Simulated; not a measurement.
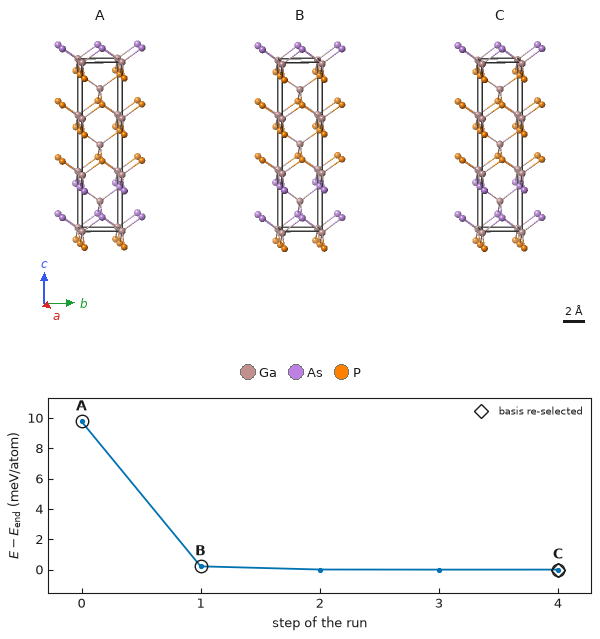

Frames of a relaxation of a crystal of Ga$_{3}$AsP$_{2}$ (set up in P-4m2), marked on the history of the run. The picture is a ball-and-stick view of the cell of the calculation, seen from a free direction.

Case: superlattice of 2 and 4 planes along [0 0 1].

Method: DFT PBE, scalar-relativistic, plane waves, PAW.

Input
```yaml
crystal:
  lattice:
    - [3.9496625071, 0.0, 0.0]
    - [0.0, 3.9496625071, 0.0]
    - [0.0, 0.0, 16.7569988532]
  atoms:
    - { symbol: Ga, position: [0.0, 0.0, 0.0] }
    - { symbol: Ga, position: [0.5, 0.5, 0.1666666667] }
    - { symbol: As, position: [0.0, 0.5, 0.0833333333] }
    - { symbol: As, position: [0.5, 0.0, 0.25] }
    - { symbol: Ga, position: [0.0, 0.0, 0.3333333333] }
    - { symbol: Ga, position: [0.5, 0.5, 0.5] }
    - { symbol: P, position: [0.0, 0.5, 0.4166666667] }
    - { symbol: P, position: [0.5, 0.0, 0.5833333333] }
    - { symbol: Ga, position: [0.0, 0.0, 0.6666666667] }
    - { symbol: Ga, position: [0.5, 0.5, 0.8333333333] }
    - { symbol: P, position: [0.0, 0.5, 0.75] }
    - { symbol: P, position: [0.5, 0.0, 0.9166666667] }
basis:
  ecutwfc: 420
kpoints:
  mp_grid: { grid: [8, 8, 2] }
hamiltonian:
  xc: pbe
scf:
  occupations: { method: gaussian, width: 0.1 }
output:
  forces: true
  stress: true
  eigenvalues: true
  populations: true
relax:
  adjacent_minimum: "off"
  f_tol: 0.01
  max_steps: 45
  cell: { stress_tol: 0.05 }
```

Command:
```bash
dft run input.yaml --threads 2 --pin off --max-ram 5120MiB --backend cpu --events-out ev --progress --plain --runs-dir out
```

> Describe the path.

Over 3 accepted moves (4 points after the start) the energy falls by 9.8 meV per atom. The largest force component goes from 0.76 to 0.00082 eV/Å. Pressure: 0.09 GPa at the start and −0.01 GPa at the end. The SCF was repeated once at an unchanged geometry on a basis and grid sized afresh for the cell, which shifted the energy by less than 0.05 meV per atom at most. The largest moves relative to the cell, 0.14 Å, are those of Ga1 and Ga5. Ga5 goes along +c. By element the largest moves are Ga 0.14 Å, P 0.11 Å, As 0.07 Å. Cell: a = b 3.950 → 3.949 Å (0.0 %), c 16.757 → 16.755 Å (0.0 %). Volume −0.1 %. Near-neighbour distances that change, for instance: As4–Ga5 2.419 → 2.460 Å, Ga10–P11 2.419 → 2.397 Å. Among the angles between lasting bonds that change: As3–Ga1–As3 109.5° → 106.7°, Ga2–As4–Ga2 109.5° → 106.8°. The space group stays P-4m2 (No. 115). Energy changes below include the shifts from bases selected anew. From step 0 to 1: Ga atoms move most (0.16 Å), energy −9.6 meV per atom. From step 1 to 4: Ga and P atoms move most (0.02 Å), volume −0.2 %, energy −0.2 meV per atom.

Run time: a run of the PBE cell relaxation behind this (12 atoms in its input) took 80 s of wall time on 2 threads of Intel Xeon 6975P-C (Granite Rapids), with a peak memory of 0.87 GiB. The host was shared, so the time is rough. The program was a development build.
